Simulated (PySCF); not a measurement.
**Converge calculation of GaAs**

- system: GaAs (F-43m, 2 atoms in the cell)
- method: Kohn-Sham DFT of a periodic cell in Gaussian orbitals, PBEsol, DZVP-MOLOPT-SR/GTH-PBE, no spin polarisation (PySCF 2.14.0)

The structure derives from an entry of the Crystallography Open Database. It belongs to a series of runs on one base structure; here: exp to discard = 0.1.

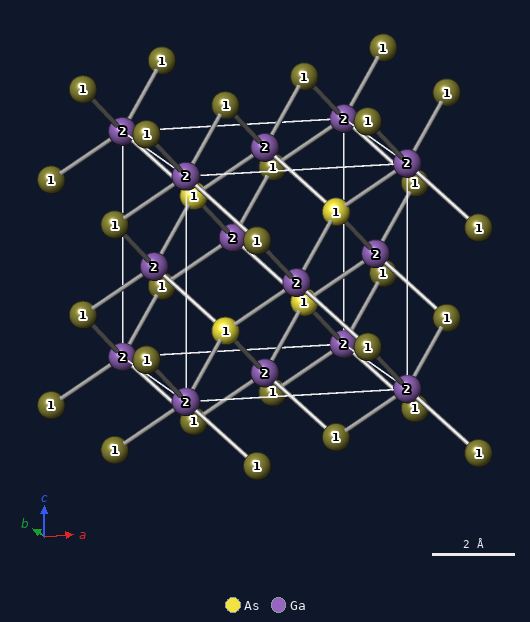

Figure 1. The structure (ball-and-stick view of the cell 4 times as large as that of the calculation, set on its symmetry axes, seen slightly off an axis; neighbours outside the cell are drawn fainter; atoms are numbered from 1 in the order of the input). Near neighbours in the crystal (not all of them lie inside the picture): As has 4 Ga at 2.45 Å; Ga has 4 As at 2.45 Å.

The input
```python
import json
import numpy as np
from pyscf.pbc import gto, scf, dft, df

cell = gto.Cell()
cell.a = '''
  0.0000000000    2.8268500000    2.8268500000
  2.8268500000    0.0000000000    2.8268500000
  2.8268500000    2.8268500000    0.0000000000'''
cell.atom = '''
As   4.2402750000    4.2402750000    4.2402750000
Ga   0.0000000000    0.0000000000    0.0000000000'''
cell.unit = 'A'
cell.basis = {'As': 'DZVP-MOLOPT-SR-GTH-q5', 'Ga': 'DZVP-MOLOPT-SR-GTH-q13'}
cell.pseudo = {'As': 'GTH-PBE-q5', 'Ga': 'GTH-PBE-q13'}
cell.ke_cutoff = 211  # hartree
cell.exp_to_discard = 0.1
cell.precision = 1e-08
cell.space_group_symmetry = True
cell.symmorphic = False
cell.max_memory = 2940  # MB
cell.verbose = 4
cell.build()

res = {}
kpts = cell.make_kpts([2, 2, 2], space_group_symmetry=True, time_reversal_symmetry=True)
cell.space_group_symmetry = False  # the mesh holds the operations; no search on the supercells of the integral code
mf = dft.KRKS(cell, kpts, xc='pbesol')
mf = mf.multigrid_numint()
mf = mf.smearing(sigma=0.00183747, method='fermi')  # hartree
mf.conv_tol = 1e-07
mf.max_cycle = 60

mf.kernel()
res.update(converged=bool(mf.converged), e_tot=mf.e_tot, nelec=cell.nelectron, nao=cell.nao, mesh=list(map(int, cell.mesh)), a=cell.lattice_vectors().tolist(), coords=cell.atom_coords().tolist(),
           mo_energy=[np.real(x).tolist() for x in mf.mo_energy], mo_occ=[np.real(x).tolist() for x in mf.mo_occ])
res.update(e_free=mf.e_free, e_zero=mf.e_zero)
res.update(kpts=kpts.kpts_scaled_ibz.tolist(), weights=kpts.weights_ibz.tolist())
res['parts'] = {k: float(np.real(v)) for k, v in mf.scf_summary.items() if np.isscalar(v)}
json.dump(res, open('results.json', 'w'))
if not mf.converged:
    raise SystemExit('SCF not converged')

print('levels (eV)')
for i, kp in enumerate(res['kpts'][:40]):
    print('k %7.4f %7.4f %7.4f  ' % tuple(kp), ' '.join('%.3f' % (x * 27.211386) for x in res['mo_energy'][i][:14]))

mf = mf.to_khf()  # unfold to the whole mesh
kpts = mf.kpts
# Mulliken populations
dm, s = np.asarray(mf.make_rdm1()), np.asarray(mf.get_ovlp())
sites = cell.aoslice_by_atom()[:, 2:]
tot = np.einsum('kij,kji->i', dm, s).real / len(kpts)
res['mulliken'] = [cell.atom_charge(i) - tot[a0:a1].sum() for i, (a0, a1) in enumerate(sites)]
print('Mulliken charges', np.round(res['mulliken'], 5))
res['meta_lowdin'] = mf.mulliken_meta()[1].tolist()
res['done'] = True
json.dump(res, open('results.json', 'w'))
```

Run on 2 threads of AMD EPYC (Zen 3), 189 GiB of memory available, shared host.

Run as:
```bash
OMP_NUM_THREADS=2 python -u run.py > log
```

Log
```
Discarded 7 diffused primitive functions, 0 contracted functions

PySCF version 2.14.0

[INPUT] verbose = 4
[INPUT] num. atoms = 2
[INPUT] num. electrons = 18
[INPUT] charge = 0
[INPUT] spin (= nelec alpha-beta = 2S) = 0
[INPUT] symmetry False subgroup None
[INPUT] Mole.unit = A
[INPUT] Symbol           X                Y                Z      unit          X                Y                Z       unit  Magmom
[INPUT]  1 As     4.240275000000   4.240275000000   4.240275000000 AA    8.012958442840   8.012958442840   8.012958442840 Bohr   0.0
[INPUT]  2 Ga     0.000000000000   0.000000000000   0.000000000000 AA    0.000000000000   0.000000000000   0.000000000000 Bohr   0.0

nuclear repulsion = -46.5050576623938
number of shells = 7
number of NR pGTOs = 107
number of NR cGTOs = 38
basis = {'As': 'DZVP-MOLOPT-SR-GTH-q5', 'Ga': 'DZVP-MOLOPT-SR-GTH-q13'}
ecp = {}
lattice vectors  a1 [0.000000000, 5.341972295, 5.341972295]
                 a2 [5.341972295, 0.000000000, 5.341972295]
                 a3 [5.341972295, 5.341972295, 0.000000000]
dimension = 3
low_dim_ft_type = None
Cell volume = 304.884
exp_to_discard = 0.1
rcut = 17.351150978754603 (nimgs = [3 3 3])
precision = 1e-08
pseudo = {'As': 'GTH-PBE-q5', 'Ga': 'GTH-PBE-q13'}
ke_cutoff = 211
    = [51 51 51] mesh (132651 PWs)
[Cell] Point group symbol:  -43m
time reversal: True
k-points in IBZ                         weights
  0:  0.000000,  0.000000,  0.000000    1/8
  1:  0.500000,  0.500000,  0.000000    3/8
  2:  0.500000,  0.500000,  0.500000    4/8

******** <class 'pyscf.pbc.scf.smearing.SmearingKsymAdaptedKRKS'> ********
method = SmearingKsymAdaptedKRKS
initial guess = minao
damping factor = 0
level_shift factor = 0
DIIS = <class 'pyscf.scf.diis.CDIIS'>
diis_start_cycle = 1
diis_space = 8
diis_damp = 0
SCF conv_tol = 1e-07
SCF conv_tol_grad = None
SCF max_cycles = 60
direct_scf = True
direct_scf_tol = 1e-13

******** PBC SCF flags ********
N kpts (BZ) = 8
N kpts (IBZ) = 3
Exchange divergence treatment (exxdiv) = ewald
    madelung (= occupied orbital energy shift) = 0.2145678515690997
    Total energy shift due to Ewald probe charge = -1/2 * Nelec*madelung = -1.93111066412
DF object = <pyscf.pbc.df.fft.FFTDF object>
XC functionals = pbesol
small_rho_cutoff = 0
Uniform grid, mesh = [51 51 51]
Set gradient conv threshold to 0.000316228
nelec by numeric integration = 17.999999998703633
init E= -80.1185070103229
    sigma = 0.00183747  Optimized mu = 0.324940373785  entropy = 3.38603415803e-05
nelec by numeric integration = 17.999999999991132
    Total E(T) = -80.5645171684517  Free energy = -80.5645172306691  E0 = -80.5645171995604
cycle= 1 E= -80.5645171684517  delta_E= -0.446  |g|= 0.375  |ddm|= 6.03
    sigma = 0.00183747  Optimized mu = 0.300144984844  entropy = 0.145110376026
nelec by numeric integration = 17.99999999998933
    Total E(T) = -80.5519286428248  Free energy = -80.5521952787875  E0 = -80.5520619608062
cycle= 2 E= -80.5519286428248  delta_E= 0.0126  |g|= 0.431  |ddm|= 1.86
    sigma = 0.00183747  Optimized mu = 0.303141618026  entropy = 0.00144436095411
nelec by numeric integration = 17.999999999990845
    Total E(T) = -80.5848465905429  Free energy = -80.5848492445128  E0 = -80.5848479175278
cycle= 3 E= -80.5848465905429  delta_E= -0.0329  |g|= 0.0464  |ddm|= 1.28
    sigma = 0.00183747  Optimized mu = 0.304924112177  entropy = 0.0028412137506
nelec by numeric integration = 17.999999999990504
    Total E(T) = -80.5852751067209  Free energy = -80.585280327366  E0 = -80.5852777170434
cycle= 4 E= -80.5852751067209  delta_E= -0.000429  |g|= 0.00346  |ddm|= 0.148
    sigma = 0.00183747  Optimized mu = 0.304918231375  entropy = 0.00269397691292
nelec by numeric integration = 17.999999999990525
    Total E(T) = -80.5852783036778  Free energy = -80.5852832537795  E0 = -80.5852807787287
cycle= 5 E= -80.5852783036778  delta_E= -3.2e-06  |g|= 0.000259  |ddm|= 0.00916
    sigma = 0.00183747  Optimized mu = 0.304902117412  entropy = 0.00270506186871
nelec by numeric integration = 17.999999999990514
    Total E(T) = -80.5852782978554  Free energy = -80.5852832683255  E0 = -80.5852807830904
cycle= 6 E= -80.5852782978554  delta_E= 5.82e-09  |g|= 4.32e-06  |ddm|= 0.000645
    sigma = 0.00183747  Optimized mu = 0.304902356542  entropy = 0.00270543709607
```

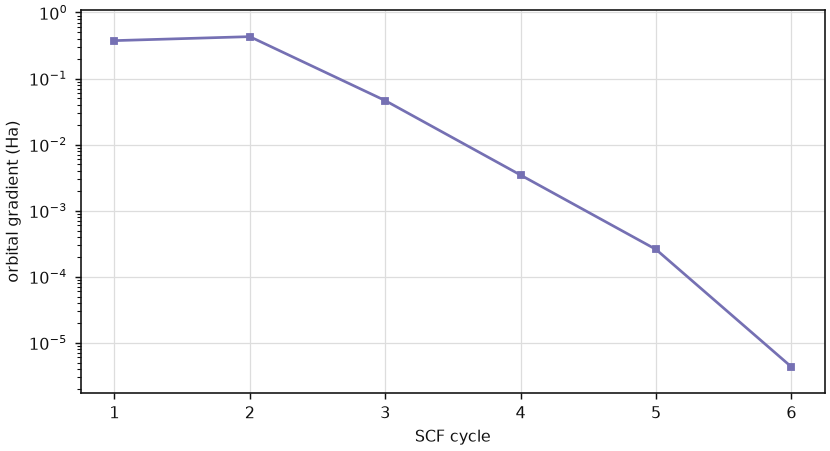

Figure 2. Convergence of the self-consistent field: orbital gradient against the SCF cycle. The residual falls almost steadily, with no more than small rises.

```
nelec by numeric integration = 17.99999999999051
    Total E(T) = -80.5852782974221  Free energy = -80.5852832685816  E0 = -80.5852807830019
Extra cycle  E= -80.5852782974221  delta_E= 4.33e-10  |g|= 5.42e-06  |ddm|= 3.11e-05
converged SCF energy = -80.5852782974221
levels (eV)
k  0.0000  0.0000  0.0000   -7.117 -7.117 -7.117 -7.048 -7.048 -4.509 7.871 7.871 7.872 8.667 11.316 11.316 11.320 18.535
k  0.5000  0.5000  0.0000   -7.216 -7.076 -7.064 -7.063 -7.032 -2.156 0.776 5.116 5.117 10.393 10.958 18.128 18.131 21.479
k  0.5000  0.5000  0.5000   -7.182 -7.095 -7.095 -7.044 -7.044 -2.928 1.238 6.595 6.595 9.366 12.738 12.738 18.917 21.056
Mulliken charges [-0.39338  0.39338]
 ** Mulliken pop on meta-lowdin orthogonal AOs **
 ** Mulliken pop  **
pop of  0 As 4s           1.56037
pop of  0 As 5s           0.00081
pop of  0 As 4px          1.19879
pop of  0 As 4py          1.19880
pop of  0 As 4pz          1.19880
pop of  0 As 5px          0.00385
pop of  0 As 5py          0.00385
pop of  0 As 5pz          0.00385
pop of  0 As 4dxy         0.00153
pop of  0 As 4dyz         0.00153
pop of  0 As 4dz^2        0.00109
pop of  0 As 4dxz         0.00153
pop of  0 As 4dx2-y2      0.00109
pop of  1 Ga 4s           1.10643
pop of  1 Ga 5s           0.00449
pop of  1 Ga 4px          0.56590
pop of  1 Ga 4py          0.56589
pop of  1 Ga 4pz          0.56590
pop of  1 Ga 5px          0.00007
pop of  1 Ga 5py          0.00007
pop of  1 Ga 5pz          0.00007
pop of  1 Ga 3dxy         1.99917
pop of  1 Ga 3dyz         1.99917
pop of  1 Ga 3dz^2        1.99921
pop of  1 Ga 3dxz         1.99917
pop of  1 Ga 3dx2-y2      1.99921
pop of  1 Ga 4dxy         0.00374
pop of  1 Ga 4dyz         0.00374
pop of  1 Ga 4dz^2        0.00197
pop of  1 Ga 4dxz         0.00374
pop of  1 Ga 4dx2-y2      0.00197
pop of  1 Ga 4f-3         0.00051
pop of  1 Ga 4f-2         0.00050
pop of  1 Ga 4f-1         0.00072
pop of  1 Ga 4f+0         0.00019
pop of  1 Ga 4f+1         0.00072
pop of  1 Ga 4f+2         0.00105
pop of  1 Ga 4f+3         0.00051
 ** Mulliken atomic charges  **
charge of    0As =     -0.17588
charge of    1Ga =      0.17588
```

Results in brief

| quantity | value |
| --- | --- |
| outcome | converged |
| space group (tolerance 0.01 Å) | F-43m (216) |
| electrons treated | 18 |
| free energy | −2192.8373 eV |
| total energy | −2192.8371 eV |
| Fermi energy of the self-consistent step | 8.297 eV |
| gap on the k-point mesh | 0.80 eV |
| wall time | 1.9 min (CPU time 3.3 min) |
| peak memory | 0.31 GiB |

Settings chosen away from the usual ones: exp to discard = 0.1. The settings depart from the standard set-up of this series, which can bear on the numbers. Points of doubt noted for this run: coarse mesh; primitives cut out of contractions.
